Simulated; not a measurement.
Cs₂KInCl₆ (space group Fm-3m, No. 225): the end point of a relaxation with DFT PBEsol, scalar-relativistic, plane waves, PAW.

```
K Cs In Cl
1.0
    10.88911    0.00000    0.00000
     0.00000   10.88911    0.00000
     0.00000    0.00000   10.88911
K Cs In Cl
4 8 4 24
Direct
  0.50000 0.00000 0.00000
  0.50000 0.50000 0.50000
  0.00000 0.00000 0.50000
  0.00000 0.50000 0.00000
  0.25000 0.25000 0.75000
  0.25000 0.75000 0.75000
  0.25000 0.75000 0.25000
  0.25000 0.25000 0.25000
  0.75000 0.25000 0.25000
  0.75000 0.75000 0.25000
  0.75000 0.75000 0.75000
  0.75000 0.25000 0.75000
  0.00000 0.00000 0.00000
  0.00000 0.50000 0.50000
  0.50000 0.00000 0.50000
  0.50000 0.50000 0.00000
  0.23050 0.00000 0.00000
  0.50000 0.00000 0.73050
  0.76950 0.00000 0.00000
  0.50000 0.73050 0.00000
  0.50000 0.26950 0.00000
  0.00000 0.00000 0.76950
  0.23050 0.50000 0.50000
  0.50000 0.50000 0.23050
  0.76950 0.50000 0.50000
  0.50000 0.23050 0.50000
  0.50000 0.76950 0.50000
  0.00000 0.50000 0.26950
  0.73050 0.00000 0.50000
  0.00000 0.00000 0.23050
  0.26950 0.00000 0.50000
  0.00000 0.73050 0.50000
  0.00000 0.26950 0.50000
  0.50000 0.00000 0.26950
  0.73050 0.50000 0.00000
  0.00000 0.50000 0.73050
  0.26950 0.50000 0.00000
  0.00000 0.23050 0.00000
  0.00000 0.76950 0.00000
  0.50000 0.50000 0.76950
```

Analyse the octahedral framework, with x, y, z the pseudocubic axes in the order of the Glazer symbol.

K and In at the centres, Cl at the shared corners, Cs in the cavities: a perovskite-type framework of corner-sharing octahedra.

The octahedra are not tilted (under 0.5° about every axis): a⁰a⁰a⁰.

K–Cl–In angles along x: 180.0°; along y: 180.0°; along z: 180.0°.

K and In are ordered in the rock-salt pattern: every octahedron is linked to six of the other kind.

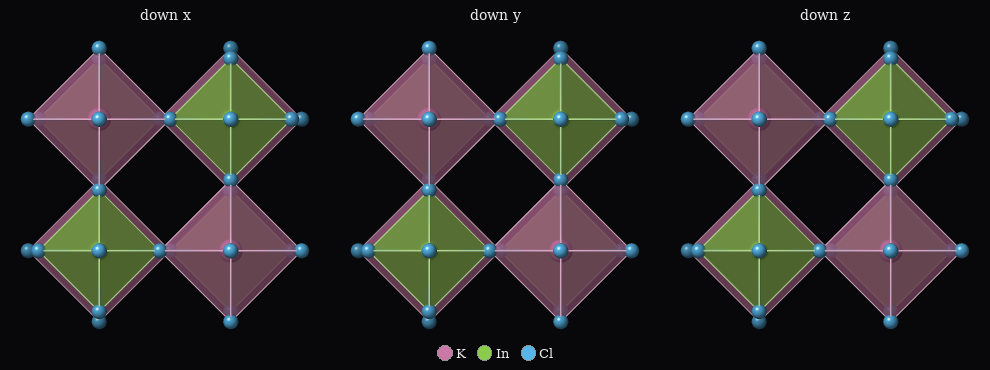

Blocks of 2 × 2 × 2 octahedra, seen down the three pseudocubic axes x, y and z (centre-to-centre directions). The cavity atoms are not drawn.

Timing: the PBEsol cell relaxation behind this (10 atoms in its input) took 37 s of wall time on 2 threads of Arm Neoverse V1, with a peak memory of 0.7 GiB. Command: `dft run input.yaml --threads 2 --pin off --max-ram 5120MiB --backend cpu --events-out ev --progress --plain --runs-dir out`. The host was shared, and the program was a development build.
